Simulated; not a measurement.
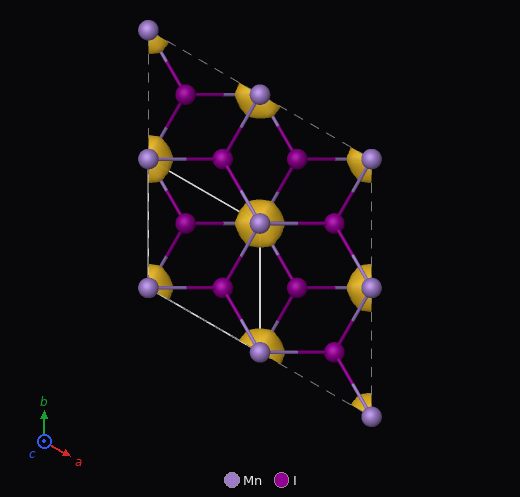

Crystal voids of MnI₂ (P-3m1): the yellow surface encloses the regions where the procrystal electron density, the sum of the densities of spherically averaged neutral Hartree-Fock atoms, is below 0.002 e/bohr³ (2×2×2 cells, view along the c axis). No self-consistent density enters. Pale faces close the region where the drawn box cuts it. From Rb on the atoms have core potentials, so only their outer electrons count.

Origin of the cell: the end point of a relaxation with DFT PBEsol, scalar-relativistic, plane waves, PAW.

```cif
data_structure
_symmetry_space_group_name_H-M 'P 1'
_symmetry_Int_Tables_number 1
_cell_length_a 4.0607
_cell_length_b 4.0607
_cell_length_c 6.9074
_cell_angle_alpha 90.000
_cell_angle_beta 90.000
_cell_angle_gamma 120.000
_cell_volume 98.64
loop_
_atom_site_label
_atom_site_type_symbol
_atom_site_fract_x
_atom_site_fract_y
_atom_site_fract_z
_atom_site_occupancy
Mn1 Mn 0.00000 0.00000 0.00000 1
I1 I 0.33333 0.66667 0.23711 1
I2 I 0.66667 0.33333 0.76289 1
```

What share of the cell is void by this measure?

Answer. The voids take about 1.5 % of the cell (1.5 Å³ of 98.6 Å³) and are bounded by about 6.5 Å² of surface per cell.

Are the voids connected in the whole crystal?

Answer. They are isolated pockets that do not connect across cells.

How low does the density fall, and where?

Answer. To about 0.0011 e/bohr³ near 0.00, 0.00, 0.50 (fractional), 3.0 Å from the nearest nucleus.

At what density do the voids first join through the crystal?

Answer. At about 0.003 e/bohr³, as a two-dimensional network in layers parallel to (001).

Time and hardware: a run of the PBEsol cell relaxation behind this (3 atoms in its input) took 1.9 min of wall time on one thread (processor not recorded). The program was a development build.
